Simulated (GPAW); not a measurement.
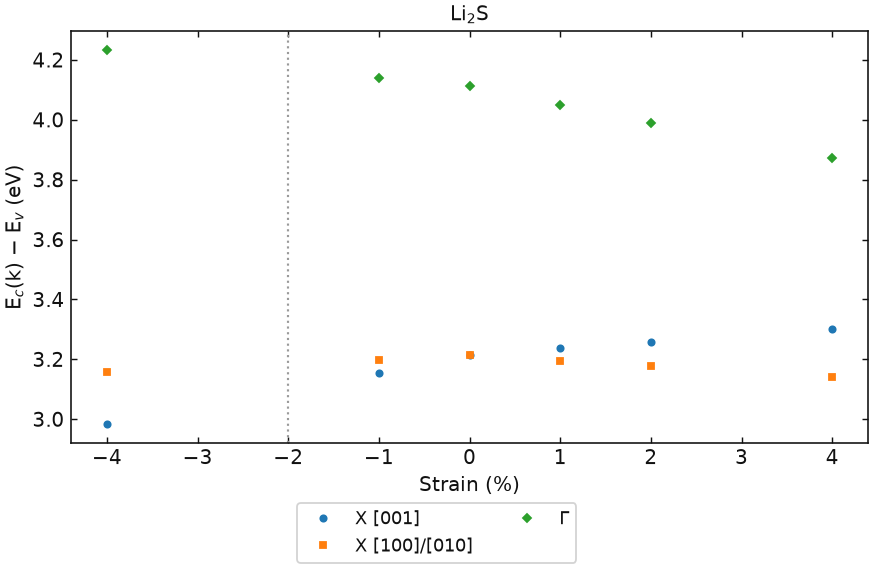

Lowest conduction level at each named k point, counted from the valence-band top at Γ. One run is left out (dotted line).

System: antifluorite-type Li₂S, space group Fm-3m (No. 225), 3 atoms in the primitive cell; unstrained, cubic a = 5.689 Å. The cell is strained along z by the value listed, with the other lengths fixed. The atoms keep their fractional positions. Points keep the names of the unstrained cell; those that the strain makes unlike carry their directions on the cubic axes x, y, z. Level of theory: PBEsol, PAW data sets generated in the run's folder for this functional, no spin polarisation, no spin-orbit coupling, 8×8×8 k mesh, 800 eV cutoff, Fermi-Dirac smearing of 0.05 eV; code GPAW 26.7.0.

| strain | X [001] (eV) | X [100]/[010] (eV) | Γ (eV) |
| --- | --- | --- | --- |
| −4 % | 2.98 | 3.16 | 4.23 |
| −1 % | 3.16 | 3.20 | 4.14 |
| 0 % | 3.21 | 3.21 | 4.11 |
| +1 % | 3.24 | 3.20 | 4.05 |
| +2 % | 3.26 | 3.18 | 3.99 |
| +4 % | 3.30 | 3.14 | 3.87 |

> Estimate the values at −2 %.

Fits through the other points give 3.11 eV at X [001], 3.19 eV at X [100]/[010] and 4.18 eV at Γ (parabolas). The run itself gives 3.10, 3.18 and 4.17 eV, within 0.01 eV of the estimates.

> How does the strain split the X points of the conduction band?

Unstrained, the X points are equivalent. At −4 % the lowest conduction level is 2.98 eV at X [001] and 3.16 eV at X [100]/[010] above the valence top, a splitting of 0.17 eV, or 43 meV for each 1 % of strain on average.

The strain splits the threefold valence top at Γ, and levels count from its highest part. LDA, GGA and most meta-GGA functionals understate gaps.

Cost: 7 timed runs behind this (PBEsol band structure; inputs of 3 atoms) took 36 to 47 s of wall time each (median 46 s), on one thread of Arm Neoverse V2. The hosts were shared, so the times are rough.
